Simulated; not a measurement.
Structure data:

```cif
data_structure
_symmetry_space_group_name_H-M 'P 1'
_symmetry_Int_Tables_number 1
_cell_length_a 4.9260
_cell_length_b 4.9260
_cell_length_c 4.8073
_cell_angle_alpha 90.000
_cell_angle_beta 90.000
_cell_angle_gamma 90.000
_cell_volume 116.65
loop_
_atom_site_label
_atom_site_type_symbol
_atom_site_fract_x
_atom_site_fract_y
_atom_site_fract_z
_atom_site_occupancy
Cs1 Cs 0.50000 0.50000 0.50000 1
Pb1 Pb 0.00000 0.00000 0.00000 1
F1 F 0.50000 0.00000 0.00000 1
F2 F 0.00000 0.50000 0.00000 1
F3 F 0.00000 0.00000 0.50000 1
```

**Summarise the structure in words.**

Chemical formula CsPbF$_{3}$. The structure has P4/mmm (No. 123) symmetry and a primitive tetragonal lattice. Cell content 1 Cs, 1 Pb, 3 F; Z = 1. About every Cs there are twelve F in a cuboctahedral arrangement at 3.44 to 3.48 Å. The Pb atoms are each bonded to six F in an octahedral arrangement at 2.40 to 2.46 Å. F is linked to four Cs and two Pb in a distorted octahedral arrangement (3.44 to 3.48 Å to Cs, 2.40 to 2.46 Å to Pb). The bonds build a three-dimensional framework.

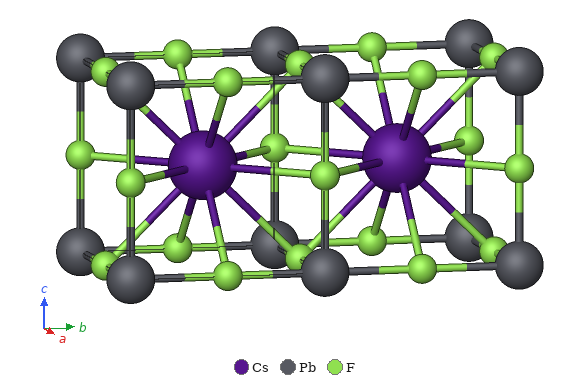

Ball-and-stick representation of a periodic structure, projected slightly off an axis. A block of 1×2×1 cells is shown, with one conventional unit cell in solid outline.

The structure comes from a structure as deposited in the Crystallography Open Database. The cell was then strained or its atoms displaced on purpose. It was the input of a calculation with the program.

Cost: the run behind this (5 atoms in its input, 2 SCF iterations) took 14 s of wall time on one thread of AMD EPYC 7R43 (Zen 3), with a peak memory of 0.48 GiB. Command: `dft run input.yaml --threads 1 --pin off --max-ram 2560MiB --backend cpu --events-out ev --progress --plain --runs-dir out`. The host was shared with other jobs. The program was a development build.
